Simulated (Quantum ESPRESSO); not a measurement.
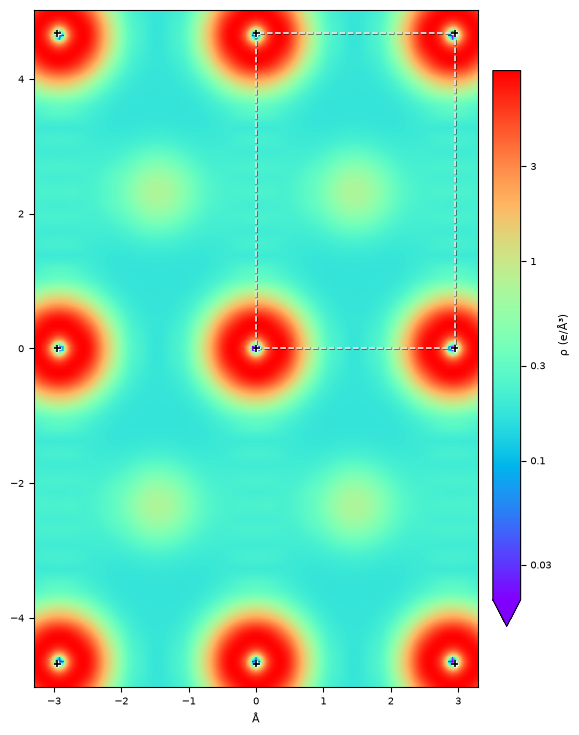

The valence charge density (pseudo) on a plane through atoms (crosses mark nuclei in the plane).

Computed with Kohn-Sham DFT of a periodic cell, PBE, SSSP 1.3 efficiency PBE (Quantum ESPRESSO).

Candidates:
A. Si, a = 5.44 Å, b = 5.44 Å, c = 5.44 Å, α = 90.00°, β = 90.00°, γ = 90.00°. Space group Fd-3m; a cell that goes back to a database of computed crystals (as listed there, or changed since), not necessarily the ambient phase.
B. Ti, a = 2.95 Å, b = 2.95 Å, c = 4.68 Å, α = 90.00°, β = 90.00°, γ = 120.00°. Space group P6₃/mmc.
C. BiTe, a = 6.47 Å, b = 6.47 Å, c = 6.47 Å, α = 90.00°, β = 90.00°, γ = 90.00°. Space group Fm-3m.

> Which system is this?

Candidate B: Ti on the (100) plane of the conventional cell, which holds Ti. Ti–Ti (2.95 Å): the density is about 0.18 e/Å³ at the midpoint.

Cost: 3 timed runs behind this (PBE single point; inputs of 2 atoms) needed 11 to 35 s of wall time each, on one thread of various Arm Neoverse and Intel Xeon processors. The hosts were shared with other jobs, which can slow a run. Quantum ESPRESSO was version 7.5.
